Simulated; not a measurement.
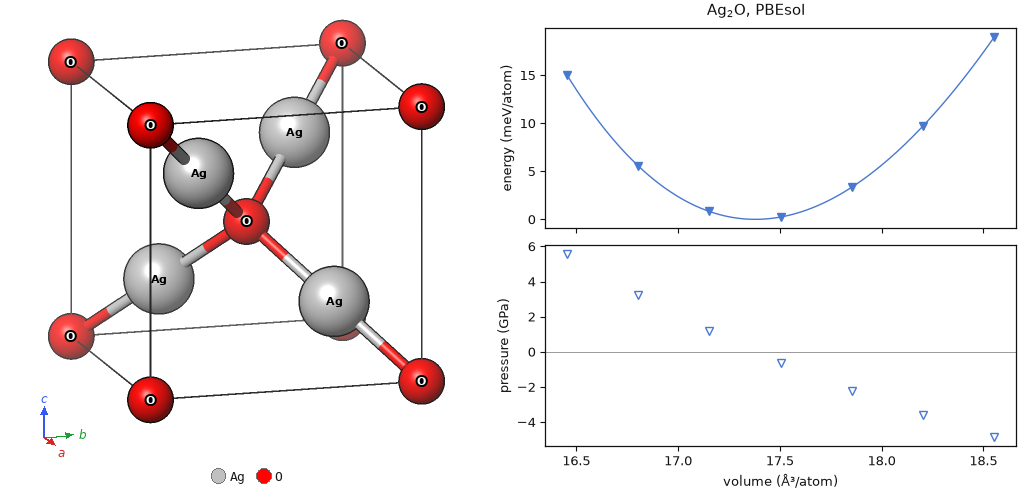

The picture above shows the energy and pressure against volume for Ag₂O, space group Pn-3m (No. 224). The conventional cell is drawn beside the plot.

The given structure:
```
Ag O
1.0
     4.71800    0.00000    0.00000
     0.00000    4.71800    0.00000
     0.00000    0.00000    4.71800
Ag O
4 2
Direct
  0.75000 0.25000 0.75000
  0.75000 0.75000 0.25000
  0.25000 0.75000 0.75000
  0.25000 0.25000 0.25000
  0.50000 0.50000 0.50000
  0.00000 0.00000 0.00000
```

Computed with an electronic-structure code: plane-wave DFT, no spin polarisation; energies at scaled volumes of the given cell, shape and fractions fixed, counted from the fit's minimum, third-order Birch-Murnaghan fit. Level: PBEsol.

k mesh 6×6×6; occupations Fermi–Dirac; smearing width 0.05 eV; potentials built-in PAW; wave cutoff 420 eV; density cutoff 1680 eV.

### How stiff is the solid, and where is its volume at rest?

A third-order Birch–Murnaghan fit gives V0 = 17.38 Å³/atom, B0 = 87.5 GPa and B′ = 5.1.

### What does the pressure do across the range?

It falls from 5.54 GPa at volume 16.45 Å³/atom to −4.84 GPa at 18.55 Å³/atom, and changes sign near 17.38 Å³/atom.

The computed values:

```
volume (Å³/atom)  energy (meV/atom)  pressure (GPa)
           16.45              15.07            5.54
           16.80               5.58            3.22
           17.15               0.84            1.18
           17.50               0.24           -0.62
           17.85               3.32           -2.21
           18.20               9.75           -3.61
           18.55              18.98           -4.84
```

A run of the PBEsol equation of state behind this (6 atoms in its input) took 40 s (wall time) on one thread of Intel Xeon at 2.3 GHz. The host was shared, and the program was a development build.
